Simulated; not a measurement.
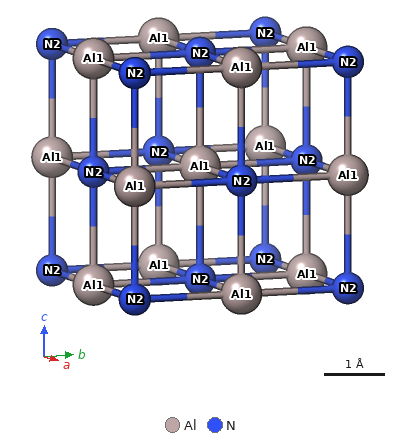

Figure 1. The structure (ball-and-stick view of the cell 4 times as large as that of the calculation, set on its symmetry axes, seen slightly off an axis; atoms are numbered from 1 in the order of the input). An atom can appear more than once, as a periodic image. Near neighbours in the periodic cell (some may lie outside the picture): Al has 6 N at 1.93 Å; N has 6 Al at 1.93 Å.

**Mending a single-point calculation on AlN**

System: AlN (2 atoms in the cell).
Method of run A: DFT, scan0x, plane waves, PAW.

The structure derives from a Materials Project entry. Text and figures count atoms from 1; the logs count them from 0 in places.

The input, run A:
```yaml
crystal:
  lattice:
    - [0.0, 1.9327921, 1.9327921]
    - [1.9327921, 0.0, 1.9327921]
    - [1.9327921, 1.9327921, 0.0]
  atoms:
    - { symbol: Al, position: [0.5, 0.5, 0.5] }
    - { symbol: "N", position: [0.0, 0.0, 0.0] }
basis:
  ecutwfc: 500
kpoints:
  mp_grid: { grid: [10, 10, 10] }
hamiltonian:
  xc: scan0x
scf:
  occupations: { method: gaussian, width: 0.05 }
  max_iter: 50
output:
  forces: true
  eigenvalues: true
  stress: true
```

Launched with:
```bash
dft run input.yaml --threads 1 --pin off --max-ram 1228MiB --backend cpu --events-out ev --progress --plain --runs-dir out
```

Hardware: 1 thread of Intel Xeon (Granite Rapids), 144 GiB of memory available, shared host.

Output (run A):
```
Error: YAML parse error: error: line 14 column 7: hamiltonian.xc: unknown variant `scan0x`, expected one of `lda`, `lda-pw`, `pw92`, `pbe`, `pbesol`, `rpbe`, `revpbe`, `blyp`, `pbe0`, `revpbe0`, `b3lyp`, `b3lyp5`, `hse06`, `wpbeh`, `hiss`, `lc_wpbe`, `cam_b3lyp`, `hf`, `r2scan`, `r2scanh`, `r2scan0`, `r2scan50`
  --> <input>:14:7
   |
12 |   mp_grid: { grid: [10, 10, 10] }
13 | hamiltonian:
14 |   xc: scan0x
   |       ^ hamiltonian.xc: unknown variant `scan0x`, expected one of `lda`, `lda-pw`, `pw92`, `pbe`, `pbesol`, `rpbe`, `revpbe`, `blyp`, `pbe0`, `revpbe0`, `b3lyp`, `b3lyp5`, `hse06`, `wpbeh`, `hiss`, `lc_wpbe`, `cam_b3lyp`, `hf`, `r2scan`, `r2scanh`, `r2scan0`, `r2scan50`
15 | scf:
16 |   occupations: { method: gaussian, width: 0.05 }
   |
```

What went wrong, and how is the input to be mended?

The input was spoiled on purpose: an unknown functional (`hamiltonian.xc`). The program refused the input: “YAML parse error: error: line 14 column 7: hamiltonian.xc: unknown variant `scan0x`, expected one of `lda`, `lda-pw`, `pw92`, `pbe`, `pbesol`, `rpbe`, `revpbe`, `blyp`, `pbe0`, `revpbe0`, `b3lyp`, `b3lyp5`, `hse06`, `wpbeh`, `hiss`, `lc_wpbe`, `cam_b3lyp`, `hf`, `r2scan`, `r2scanh`, `r2scan0`, `r2scan50` …”

A run of the same system that converges differs from this input as follows (lines with − go, lines with + come):
```diff
-  xc: scan0x
+  xc: r2scan
-  max_iter: 50
```

Output, shortened to warnings, some set-up lines, iterations and results (run B):
```
Basis set: ecut = 500 eV, 339 PW (Γ), exchange–correlation on 80×80×80 points (64 copies of the dense FFT grid, shifted against one another)
Symmetry: 48 space group operations
k-points: 47 of 1000
Initial density: superposition of atomic densities (neutral atoms: chi_scale 0, normalization atom), corrected by the library's trained network
[...]
SCF iter   1: F=—  HF=-927.731787 eV  |F-HF|=—  |Δ(HF+E_count)|=         —  Δρ=5.80e-3  dr2=3.25e-3  dr2_τ=2.35e-1  ethr=1.77e-3  ⟨swp⟩=5.1  Hψ=2727  notcnv=0
SCF iter   2: F=—  HF=-927.885209 eV  |F-HF|=—  |Δ(HF+E_count)|=   1.53e-1  Δρ=5.59e-3  dr2=3.03e-3  dr2_τ=7.23e-5  ethr=4.06e-5  ⟨swp⟩=2.9  Hψ=1187  notcnv=0
SCF iter   3: F=—  HF=-927.886195 eV  |F-HF|=—  |Δ(HF+E_count)|=   9.86e-4  Δρ=4.64e-3  dr2=2.89e-3  dr2_τ=3.16e-4  ethr=3.79e-5  ⟨swp⟩=2.2  Hψ=765  notcnv=0
SCF iter   4: F=—  HF=-927.885443 eV  |F-HF|=—  |Δ(HF+E_count)|=   7.52e-4  Δρ=1.02e-3  dr2=1.48e-4  dr2_τ=5.52e-6  ethr=3.62e-5  ⟨swp⟩=2.6  Hψ=608  notcnv=0
SCF iter   5: F=—  HF=-927.885433 eV  |F-HF|=—  |Δ(HF+E_count)|=   1.02e-5  Δρ=5.83e-5  dr2=3.60e-7  dr2_τ=3.30e-8  ethr=1.85e-6  ⟨swp⟩=2.3  Hψ=537  notcnv=0
SCF iter   6: F=—  HF=-927.885433 eV  |F-HF|=—  |Δ(HF+E_count)|=   6.64e-8  Δρ=1.13e-5  dr2=1.22e-8  dr2_τ=1.10e-9  ethr=1.25e-9  ⟨swp⟩=6.3  Hψ=2095  notcnv=0
SCF iter   7: F=-927.885433 eV  HF=-927.885433 eV  |F-HF|=2.29e-10  |Δ(HF+E_count)|=  4.08e-10  Δρ=2.25e-6  dr2=7.08e-10  dr2_τ=2.61e-11  ethr=1.53e-10  ⟨swp⟩=1.3  Hψ=1161  …
SCF 1 converged in 7 iterations: F = -927.885433 eV  dr2 = 7.08e-10
SCF converged after 7 iterations
Free energy (F): -927.885433 eV
Harris-Foulkes:  -927.885433 eV  (|F-HF|=2.29e-10)
Internal energy: -927.885433 eV  (E = F + TS)
E sigma→0 (E₀):  -927.885433 eV
Fermi energy:    15.943749 eV
--- Per-component energies (eV) ---
  E_band       = 46.933266
  E_kinetic    = 171.612482
  E_local      = -156.874447  (includes V_loc(G=0)·N_el)
  E_nonlocal   = 54.444765
  E_hartree    = 59.811670
  E_xc         = -102.354884
  E_vxc        = -124.001443  (∫ρ·V_xc dr)
  E_paw        = -603.201752  (= ΣΔE_a)
  E_vpaw       = -24.393830  (= ΣTr[D̂ρ^β])
  E_aug_tail   = 0.000022  (compensation charges beyond the density's cutoff)
  E_vtau       = 6.522762  (kinetic-family band-sum trace: ∫τ·v_τ [+ j·A + Jᵃ·Aᵃ] dr)
  E_ewald      = -351.233615
  E_core_change = -0.089673  (= ΣΔE_core)
  E_smearing   = -0.000000  (= −TS)
  E_closure    = 0.000000  (closes the sum)
  Σ components = -927.885433   (vs F -927.885433, Δ=0.00e0)
--- Forces (eV/Å), atoms counted from 1 ---
  atom   1  Al     0.00000000    -0.00000000     0.00000000
  atom   2  N     -0.00000000     0.00000000    -0.00000000
  max |Σ_I F_I| component: 2.63e-31 eV/Å
--- Stress (GPa, compression-positive) ---
       46.510420      -0.000000       0.000000
       -0.000000      46.510420      -0.000000
        0.000000       0.000000      46.510420
  P = ⅓ Tr σ = 46.5104 GPa (465.104 kbar)
```

The two runs side by side:

```tsv
quantity	run A	run B
outcome	refused	converged
free energy per atom (eV)	–	−463.9427
gap on the mesh (eV)	–	5.76
pressure (GPa)	–	46.51
volume per atom (Å³)	–	7.22
largest force (eV/Å)	–	0.000
SCF iterations	–	7
irreducible k-points	–	47
plane waves at Γ	–	339
```

Notes on run B: The cell is under a pressure of 47 GPa at this level, so it is not at its volume of zero pressure.
